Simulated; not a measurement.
**Co: density, localisation and related maps**

```
CELL_PARAMETERS angstrom
3.52035 0.00000 0.00000
0.00000 3.52035 0.00000
0.00000 0.00000 3.52035
ATOMIC_POSITIONS crystal
Co 0.00000 0.00000 0.00000
Co 0.50000 0.50000 0.00000
Co 0.50000 0.00000 0.50000
Co 0.00000 0.50000 0.50000
```

Space group Fm-3m; computed pressure about −10 GPa in this cell; spin-polarised.

Computed with DFT PBEsol, scalar-relativistic, plane waves, PAW.

Core electrons are frozen (PAW), and the valence fields are smoothed inside the atomic spheres.

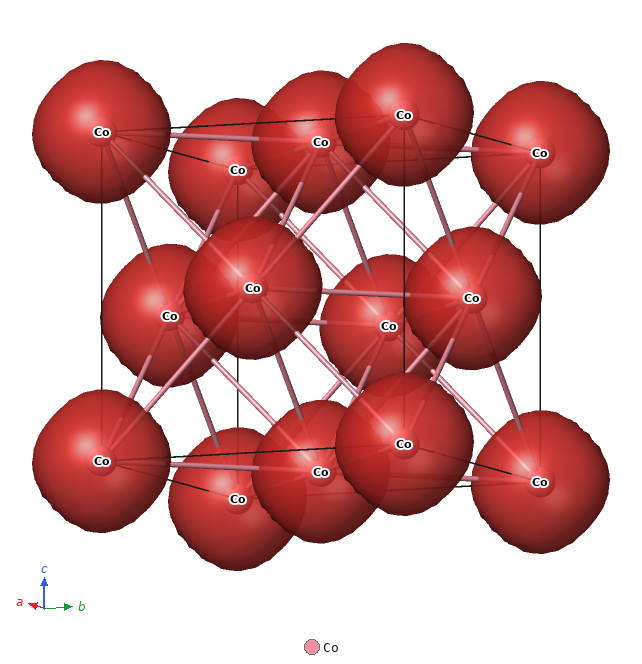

Figure 1. Isosurface of the spin density at +0.2 e/Å³ (red), seen at an oblique angle. Sticks mark near contacts.

Where is the spin, and how is it ordered?

Answer. The largest spin moments sit on Co: +1.7 μB (×4) in one cell of 4 atoms: parallel main moments, as they must be, since the calculation's own cell holds one magnetic site. The cell of the calculation (1 atoms) carries 1.6 μB of net spin moment.

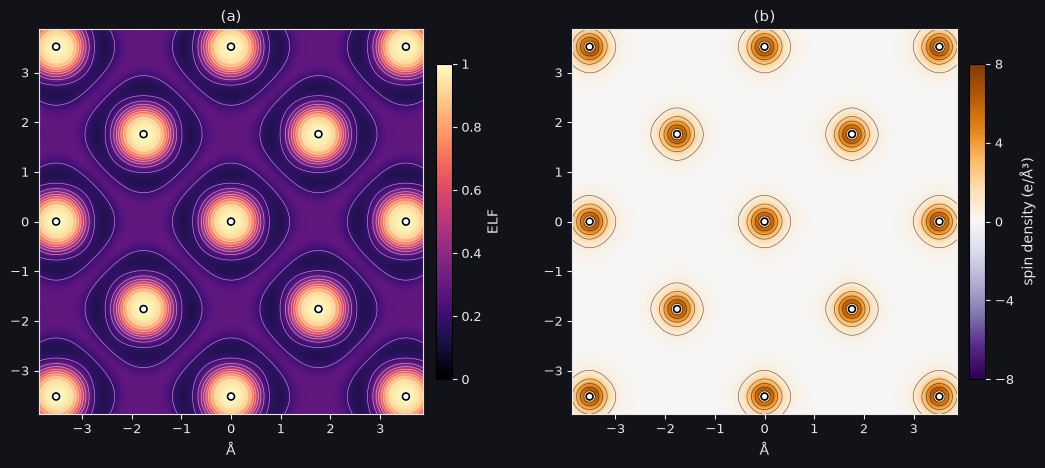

Figure 2. (a) electron localisation function; (b) spin density (up minus down) on the (010) plane of the conventional cell. Circles mark the nuclei in the plane (Co).

Read the bonding off the picture.

Answer. Atoms in the plane: Co. Co–Co (2.49 Å): the ELF is about 0.25 at the midpoint; no localised pair shows between them. The features right at Co lie inside the PAW spheres, where the map follows smoothed inner orbitals and isn't to be read closely.

Does the calculation give a band gap?

Answer. It is metallic or semimetallic at this level of theory: no gap opens.

The PBEsol single point behind this took 24 s on one thread of Arm Neoverse V1, with a peak memory of 0.35 GiB. Command: `dft run input.yaml --threads 1 --pin off --max-ram 2560MiB --backend cpu --events-out ev --progress --plain --runs-dir out`. The host was shared, so the time is rough. The program was a development build.
